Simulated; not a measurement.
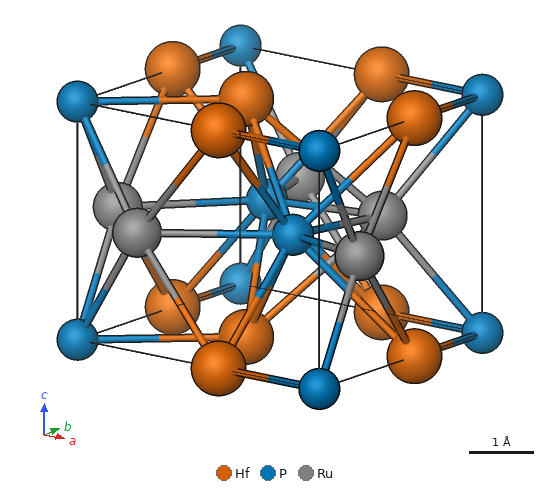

View slightly off an axis, drawn as a ball-and-stick model. Thin lines show the conventional unit cell, with boundary atoms drawn in all their periodic places.

Bonds shown: Hf–P up to 3.40 Å, Hf–Ru up to 2.95 Å, P–Ru up to 3.10 Å (cut-off distances).

Q: What composition does the cell have?

A: HfPRu. The cell holds 3 Hf, 3 P, 3 Ru, counting shared atoms by their share.

Q: Give the crystal system and centring.

A: Primitive hexagonal.

Q: Determine the space group.

A: P-62m (No. 189), with Hf on 3f, P on 2d, P on 1a and Ru on 3g.

The structure comes from a structure listed in the Materials Project. A relaxation with DFT r2SCAN, scalar-relativistic, plane waves, PAW gave the geometry drawn.

Time and hardware: a run of the r2SCAN cell relaxation behind this (9 atoms in its input) took 8.9 min on 2 threads of Arm Neoverse V1, with a peak memory of 0.96 GiB. The host was shared with other jobs. The program was a development build.
